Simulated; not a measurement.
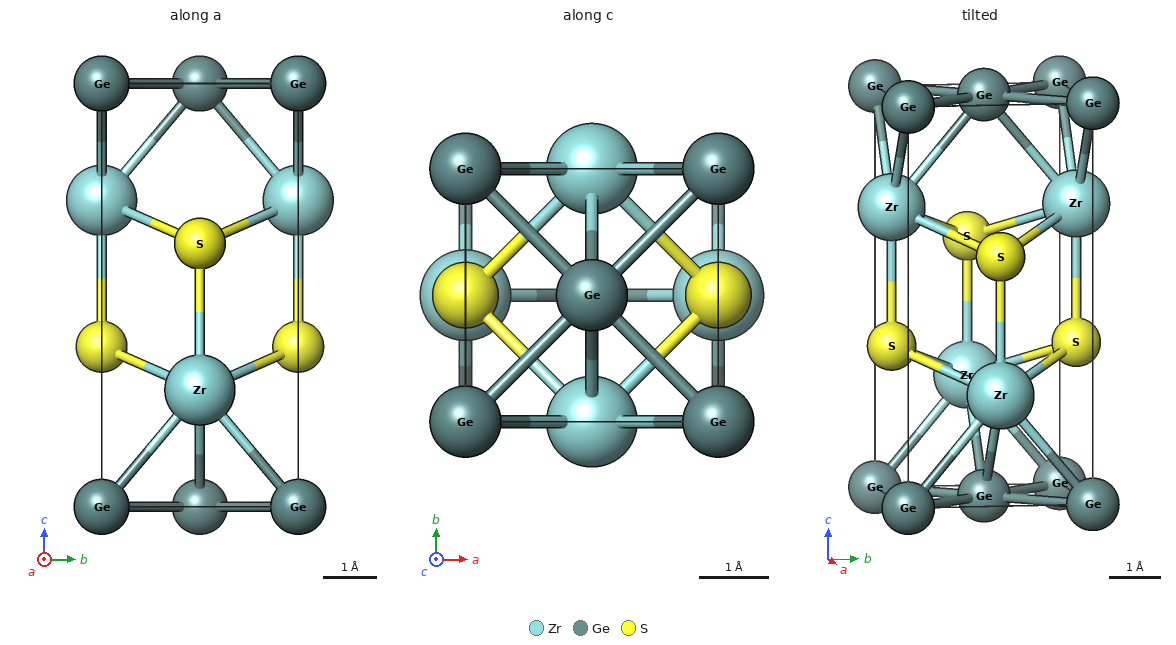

We look at a ball-and-stick model of the crystal along the a axis, along the c axis and slightly off an axis. Lines trace the edges of the conventional unit cell.

Lattice: a = 3.710 Å, b = 3.710 Å, c = 7.986 Å, α = 90.00°, β = 90.00°, γ = 90.00°.

### What ratio of elements does the structure have?

ZrGeS. The cell holds 2 Zr, 2 Ge, 2 S, counting shared atoms by their share.

### What is the Hermann-Mauguin symbol of the space group?

P4/nmm (No. 129), with Zr on 2c, Ge on 2a and S on 2c.

### Which known structure type is this?

PbFCl type.

### Describe the bonded network.

The bonds build a three-dimensional framework.

The initial geometry was a structure as deposited in the Crystallography Open Database. It was relaxed with the program, DFT r2SCAN, scalar-relativistic, plane waves, PAW under a constraint or pressure on the cell, so some stress remains.

Run time: the r2SCAN cell relaxation behind this (6 atoms in its input) took 5.1 min on one thread of Arm Neoverse V1, with a peak memory of 0.83 GiB. The host was shared, so the time is rough. The program was a development build.
